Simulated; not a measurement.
## A series of single points on Zn

System: Zn (Fm-3m, 1 atom in the cell).
Method: Kohn-Sham DFT of a periodic cell, PBEsol, built-in PAW, no spin polarisation.

The 6 runs differ only in the geometry, by an even scaling of the cell at fixed fractional positions. The structure derives from a Materials Project entry.

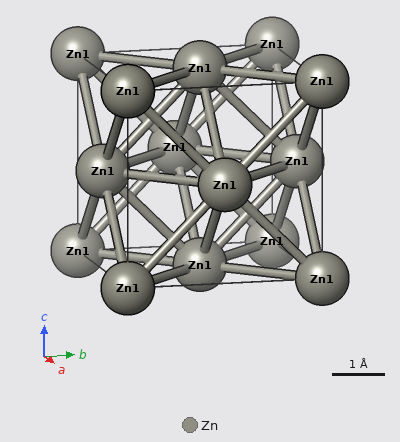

Figure 1. The structure of run 4 (ball-and-stick view of the cell 4 times as large as that of the calculation, set on its symmetry axes, seen slightly off an axis; atoms are numbered from 1 in the order of the input).

**Input of run 4**
```yaml
crystal:
  lattice:
    - [0.0, 1.964776, 1.964776]
    - [1.964776, 0.0, 1.964776]
    - [1.964776, 1.964776, 0.0]
  atoms:
    - { symbol: Zn, position: [0.0, 0.0, 0.0] }
hamiltonian:
  xc: pbesol
  pseudopotentials: { kind: paw }
kpoints:
  mp_grid: { grid: [12, 12, 12] }
scf:
  occupations: { method: fermi_dirac, width: 0.05 }
output:
  forces: true
  stress: true
  eigenvalues: true
```

Command:
```bash
dft run input.yaml --threads 2 --pin off --max-ram 5632MiB --backend cpu --events-out ev --progress --plain --runs-dir out
```

Lattice vectors (Å) and fractional positions of run 4:
```
   0.000000    1.964776    1.964776
   1.964776    0.000000    1.964776
   1.964776    1.964776    0.000000
Zn  0.000000  0.000000  0.000000
```

Run 3 differs from it as follows:
```diff
-    - [0.0, 1.964776, 1.964776]
-    - [1.964776, 0.0, 1.964776]
-    - [1.964776, 1.964776, 0.0]
+    - [0.0, 1.9515891866, 1.9515891866]
+    - [1.9515891866, 0.0, 1.9515891866]
+    - [1.9515891866, 1.9515891866, 0.0]
```

**Results, with one run withheld**

| run | volume per atom (Å³) | free energy per atom, from the lowest run given (meV) | pressure (GPa) |
| --- | --- | --- | --- |
| 1 | 14.259 | 0.00 | −0.94 |
| 2 | 14.563 | 3.37 | −2.56 |
| 3 | 14.866 | ? | ? |
| 4 | 15.169 | 18.25 | −5.19 |
| 5 | 15.473 | 29.11 | −6.26 |
| 6 | 16.080 | 56.24 | −7.99 |

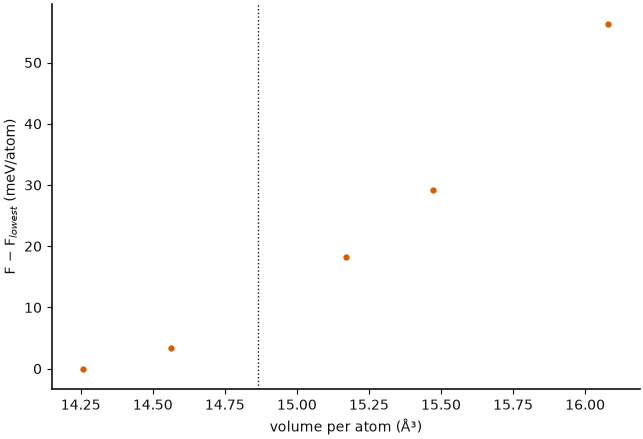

Figure 2. Free energy per atom of the runs given; the dotted line marks run 3.

Estimate the energy of run 3 from the others.

A cubic polynomial in V^(−2/3) (the Birch–Murnaghan form), fitted to the 5 runs given, misses them by at most 0.01 meV per atom. With x = V^(−2/3) − 0.16379 Å⁻², it reads F = 15.636 − 4193.8 x + 2.6465e+05 x² + 1.0362e+06 x³ (meV per atom). At run 3 it gives 9.57 meV per atom, and the run itself gives 9.53. The slope of the fit gives a pressure −dF/dV of −3.96 GPa there, and the run prints −3.96 GPa. The fit has no minimum inside this range.

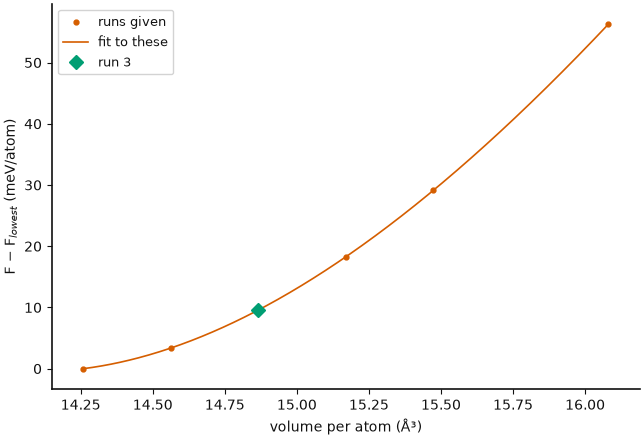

Figure 3. The fit and the withheld run.

**Output, shortened to warnings, some set-up lines, iterations and results (run 3)**
```
Basis set: ecut = 420 eV, 283 PW (Γ), exchange–correlation on 40×40×40 points (8 copies of the dense FFT grid, shifted against one another)
Symmetry: 48 space group operations
k-points: 72 of 1728
Initial density: superposition of atomic densities (neutral atoms: chi_scale 0, normalization atom), corrected by the library's trained network
[...]
SCF iter   1: F=—  HF=-3280.863341 eV  |F-HF|=—  |Δ(HF+E_count)|=         —  Δρ=4.32e-3  dr2=1.35e-3  ethr=1.77e-3  ⟨swp⟩=5.1  Hψ=4642  notcnv=0
SCF iter   2: F=—  HF=-3280.862985 eV  |F-HF|=—  |Δ(HF+E_count)|=   3.56e-4  Δρ=1.48e-3  dr2=2.01e-4  ethr=1.12e-5  ⟨swp⟩=2.0  Hψ=1975  notcnv=0
SCF iter   3: F=—  HF=-3280.862830 eV  |F-HF|=—  |Δ(HF+E_count)|=   1.55e-4  Δρ=6.06e-4  dr2=1.98e-5  ethr=1.68e-6  ⟨swp⟩=2.0  Hψ=1136  notcnv=0
SCF iter   4: F=—  HF=-3280.862838 eV  |F-HF|=—  |Δ(HF+E_count)|=   8.06e-6  Δρ=1.57e-4  dr2=2.17e-6  ethr=1.65e-7  ⟨swp⟩=2.7  Hψ=1186  notcnv=0
SCF iter   5: F=-3280.862837 eV  HF=-3280.862837 eV  |F-HF|=1.13e-7  |Δ(HF+E_count)|=   9.21e-7  Δρ=2.92e-5  dr2=8.27e-8  ethr=1.80e-8  ⟨swp⟩=2.0  Hψ=1052  notcnv=0
SCF iter   6: F=-3280.862837 eV  HF=-3280.862837 eV  |F-HF|=2.24e-9  |Δ(HF+E_count)|=   2.99e-8  Δρ=4.89e-6  dr2=2.12e-9  ethr=6.89e-10  ⟨swp⟩=2.9  Hψ=2729  notcnv=0
SCF 1 converged in 6 iterations: F = -3280.862837 eV  dr2 = 2.12e-9
SCF converged after 6 iterations
Free energy (F): -3280.862837 eV
Harris-Foulkes:  -3280.862837 eV  (|F-HF|=2.24e-9)
Internal energy: -3280.859692 eV  (E = F + TS)
E sigma→0 (E₀):  -3280.861265 eV
Entropy (-TS):   -0.003145 eV (-3.145 meV/atom)
Fermi energy:    11.113596 eV
--- Per-component energies (eV) ---
  E_band       = 50.850296
  E_kinetic    = 131.250642
  E_local      = -1517.587109  (includes V_loc(G=0)·N_el)
  E_nonlocal   = 611.860136
  E_hartree    = 634.817806
  E_xc         = -136.316423
  E_vxc        = -53.292630  (∫ρ·V_xc dr)
  E_paw        = -1787.836353  (= ΣΔE_a)
  E_vpaw       = -391.013702  (= ΣTr[D̂ρ^β])
  E_aug_tail   = -0.000310  (compensation charges beyond the density's cutoff)
  E_ewald      = -1217.845436
  E_core_change = 0.797355  (= ΣΔE_core)
  E_smearing   = -0.003145  (= −TS)
  E_closure    = 0.000000  (closes the sum)
  Σ components = -3280.862837   (vs F -3280.862837, Δ=0.00e0)
--- Forces (eV/Å), atoms counted from 1 ---
  atom   1  Zn    -0.00000000     0.00000000     0.00000000
  max |Σ_I F_I| component: 1.89e-31 eV/Å
--- Stress (GPa, compression-positive) ---
       -3.960553      -0.000000       0.000000
       -0.000000      -3.960553       0.000000
       -0.000000      -0.000000      -3.960553
  P = ⅓ Tr σ = -3.9606 GPa (-39.606 kbar)
```
